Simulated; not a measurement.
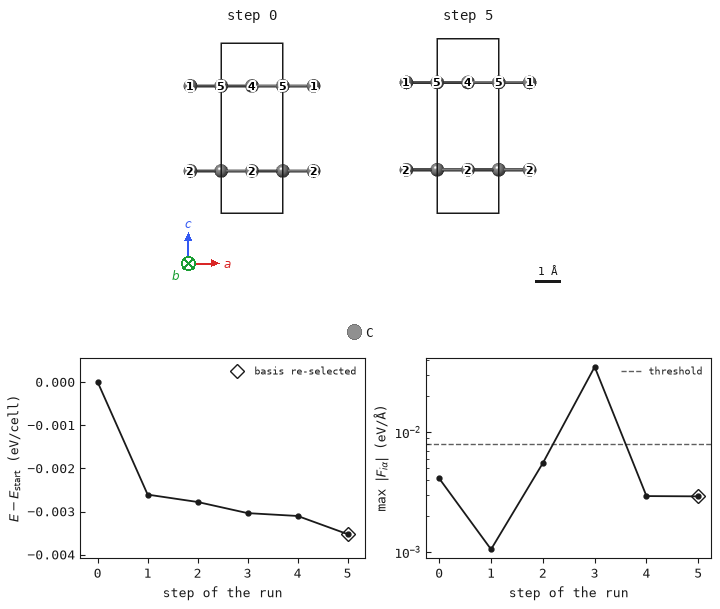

First and last geometry of a relaxation of a crystal of C (set up in Cmme), with the history of the run. A ball-and-stick model of the cell of the calculation, seen along the b axis.

Case: biaxial strain in the a-b plane of +3.0 %; c and atoms relaxed.

These are results of DFT r2SCAN, scalar-relativistic, plane waves, PAW, not measurements. (plane-wave cutoff 500 eV; k-point mesh 14 × 8 × 6; occupations gaussian; smearing width 0.1 eV; no spin polarisation; cell relaxed at fixed a, b, gamma; force threshold 0.008 eV/Å; at most 40 steps)

**What do the curves and the structures tell?**

It converged. No atom moves by more than 0.005 Å relative to the cell. Cell: a unchanged at 2.530 Å, b unchanged at 4.381 Å, c 6.987 → 7.178 Å (+2.7 %). Volume +2.7 %. The space group, which depends on the tolerance, stays Fmmm (No. 69). After 4 accepted moves (5 points after the start) the energy has fallen by 3.5 meV per cell of the calculation. Largest force component: 0.0041 eV/Å at the start, 0.0029 eV/Å at the end. Pressure: −21.25 GPa at the start and −20.83 GPa at the end. At 1 point the geometry stayed and the basis and grid were re-selected for the new cell (energy shift of 0.4 meV per cell of the calculation at most each time).

```
step  E − E(0), meV/atom  largest force component, eV/Å  pressure, GPa  volume, Å³/atom                      note
   0                0.00                         0.0041         -21.25            9.680                          
   1               -0.33                         0.0011         -21.02            9.825                          
   2               -0.35                         0.0055         -20.85            9.932                          
   3               -0.38                         0.0352         -20.83            9.942                          
   4               -0.39                         0.0029         -20.83            9.944                          
   5               -0.44                         0.0029         -20.83            9.944  same geometry, new basis
```

Limits of the set-up: without a dispersion correction the spacing of layers or molecules that only dispersion holds together is unreliable.

The r2SCAN cell relaxation behind this (8 atoms in its input) needed 2.7 min (wall time) on one thread of Intel Xeon Platinum 8488C (Sapphire Rapids), with a peak memory of 0.74 GiB. Launch command: `dft run input.yaml --threads 1 --pin off --max-ram 2560MiB --backend cpu --events-out ev --progress --plain --runs-dir out`. The host was shared with other jobs. The program was a development build.
